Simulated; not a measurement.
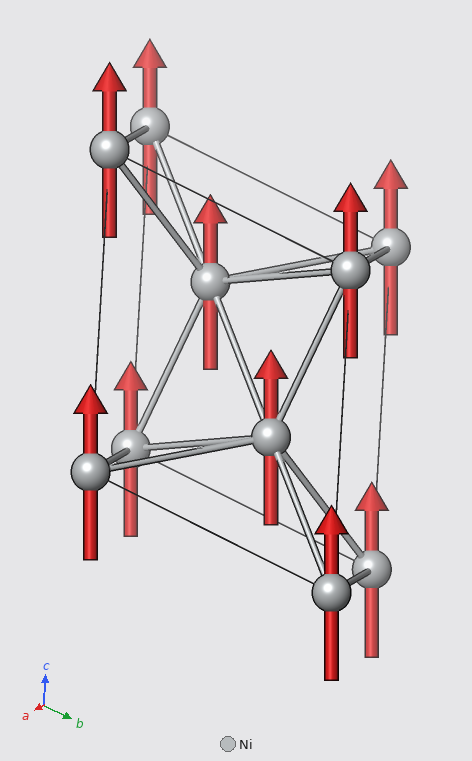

The figure gives a ball-and-stick picture of the atoms, viewed slightly off an axis. The edges of the cell (the run's own, in a reduced setting) are marked. Arrows are the site magnetic moments above 0.25 μB; longer means larger, and red and blue are up and down (without spin-orbit coupling the axis itself is arbitrary).

This is the state reached for Ni. Computational set-up: DFT PBE, scalar-relativistic, plane waves, PAW, plane-wave cutoff 420 eV, k-points about 0.22 Å⁻¹ apart, Gaussian smearing of 0.1 eV, collinear spins.

**Describe the spin arrangement.**

Ferromagnetic (within this cell). Site moments: 3 Ni +0.7 μB. The net spin moment of the whole cell is 1.9 μB.

The structure comes from a structure based on an entry of the Materials Project. It was relaxed with DFT PBE, scalar-relativistic, plane waves, PAW under a constraint or pressure on the cell, so some stress remains.

At this level of theory the cell isn't at rest (compressed, at 9 GPa), so its distances can differ from those at equilibrium, the more so the softer the solid, and its magnetic state may change on relaxation.

The PBE cell relaxation behind this (3 atoms in its input) took 98 s (wall time) on 4 threads of Intel Xeon Platinum 8488C (Sapphire Rapids), with a peak memory of 0.93 GiB. Command: `dft run input.yaml --threads 4 --pin off --max-ram 8192MiB --backend cpu --events-out ev --progress --plain --runs-dir out`. The host was shared, and the program was a development build.
